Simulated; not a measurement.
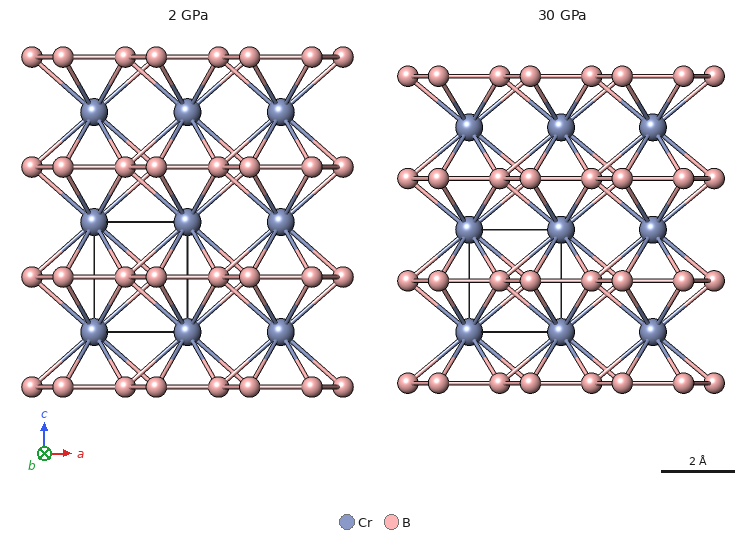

A crystal of CrB2 (set up in P6/mmm), relaxed (cell and atoms) at several target pressures. The picture shows the first and the last member. A ball-and-stick model of the cell of the calculation, repeated 2 × 1 × 2 with one cell outlined, seen along the b axis.

Computed with an electronic-structure code: PBE, built-in PAW. Settings: plane-wave cutoff 420 eV; k-point mesh 7 × 7 × 7; occupations fermi-dirac; smearing width 0.05 eV; collinear spin; cell and atoms relaxed; force threshold 0.01 eV/Å.

| pressure (GPa) | volume (Å³/atom) | a (Å) | c (Å) |
| --- | --- | --- | --- |
| 2 | 7.640 | 2.960 | 3.021 |
| 5 | ? | ? | ? |
| 10 | 7.389 | 2.932 | 2.978 |
| 20 | 7.077 | 2.932 | 2.852 |
| 30 | 6.889 | 2.914 | 2.810 |

> Fill in the missing row.

A parabola through three neighbouring rows (2, 10, 20) gives, with Lagrange weights, (0.5208)(7.640) + (0.5625)(7.389) + (−0.0833)(7.077) = 7.546 Å³/atom. The calculation gives 7.552 Å³/atom (a = 2.950 Å, c = 3.005 Å). The estimate is 0.006 Å³/atom too low. From the first member to the last: B–Cr 2.281 → 2.192 Å, B–B 1.709 → 1.683 Å.

The whole series:

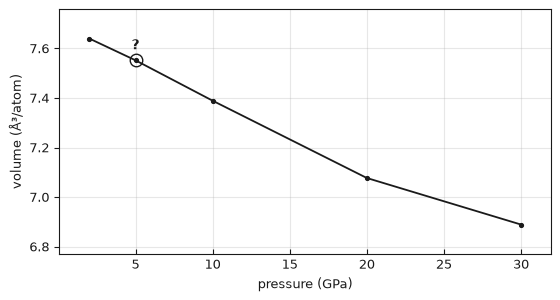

Cost: 5 timed runs behind this (PBE cell relaxation; inputs of 3 atoms) took 11 to 26 s of wall time each (median 16 s), on 2 threads of Intel Xeon at 2.7 GHz. Launch command: `dft run input.yaml --threads 2 --pin off --max-ram 5632MiB --backend cpu --events-out ev --progress --plain --runs-dir out`. The hosts were shared, and the program was a development build.
